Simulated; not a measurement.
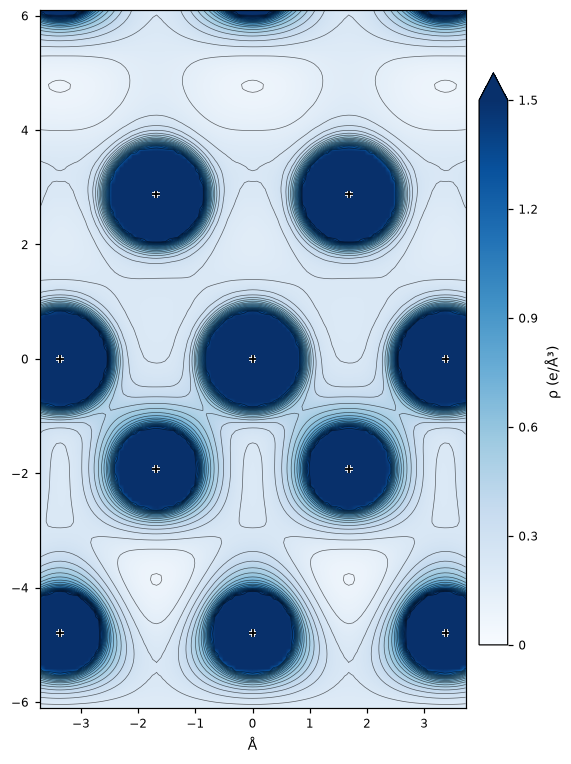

The valence electron density on a plane through atoms (crosses mark nuclei in the plane).

All numbers below come from Kohn-Sham DFT of a periodic cell, r2SCAN, built-in PAW.

Candidates:
A. TaAs, a = 3.37 Å, b = 3.37 Å, c = 11.50 Å, α = 90.00°, β = 90.00°, γ = 90.00°. Space group I4₁md; a cell that goes back to a database of computed crystals (as listed there, or changed since), not necessarily the ambient phase; computed pressure about 13 GPa in this cell.
B. Ir, a = 3.75 Å, b = 3.75 Å, c = 3.75 Å, α = 90.00°, β = 90.00°, γ = 90.00°. Space group Fm-3m; computed pressure about 32 GPa in this cell.
C. AlAu, a = 3.18 Å, b = 3.18 Å, c = 3.18 Å, α = 90.00°, β = 90.00°, γ = 90.00°. Space group Pm-3m; a cell that goes back to a database of computed crystals (as listed there, or changed since), not necessarily the ambient phase.

Q: Which candidate gave the map?

A: Candidate A: TaAs on the (100) plane of the conventional cell, which holds Ta and As. Ta–As (2.56 Å): the density is about 0.45 e/Å³ at the midpoint.

Run times: 3 timed runs behind this (r2SCAN single point) took 1.4 to 47 s of wall time each, on 2 threads of Arm Neoverse V1. Launch command: `dft run input.yaml --threads 2 --pin off --max-ram 5632MiB --backend cpu --events-out ev --progress --plain --runs-dir out`. The hosts were shared, so the times are rough. The program was a development build.
